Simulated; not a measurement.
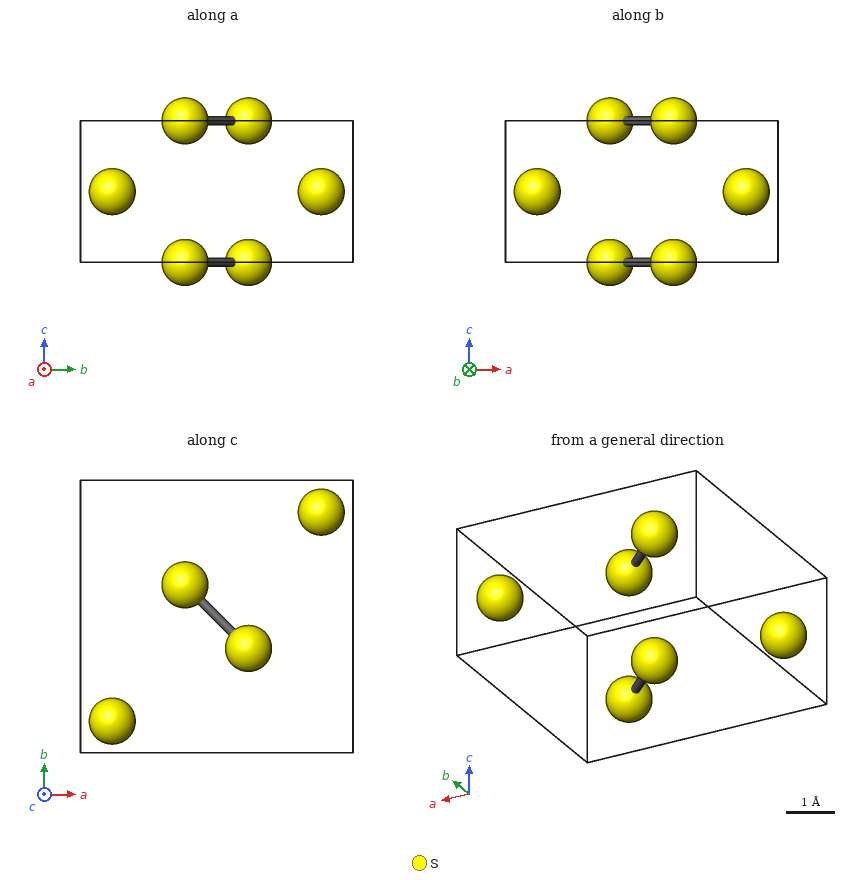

Drawn in the ball-and-stick manner and seen along the a axis, along the b axis, along the c axis and from a general direction. The frame is the conventional unit cell; atoms at its boundary are shown with their periodic copies.

The box has a = 5.678 Å, b = 5.678 Å, c = 2.950 Å, α = 90.00°, β = 90.00°, γ = 90.00°.

Bonding distances used: S–S up to 2.44 Å (cut-off distances).

### Determine the atoms per cell.

4 (sulfur), counting shared atoms by their share.

### Name the space group.

P4_2/mnm (No. 136), with S on 4g.

### Give the coordination environment of S.

Each S has one S at about 1.9 Å.

### Is the bonded network molecular, chain-like, layered or three-dimensional?

The bonds build separate S2 groups.

Its origin is a structure listed in the Materials Project. Earlier steps of the study may have refined or changed the cell and positions. The program was used for an electronic-structure calculation on it.

Timing: the PBE single point behind this (4 atoms in its input) took 6.1 s (wall time) on one thread (processor not recorded). Launch command: `dft run input.yaml --threads 1 --pin off --max-ram 1331MiB --backend cpu --events-out ev --progress --plain --runs-dir out`. The program was a development build.
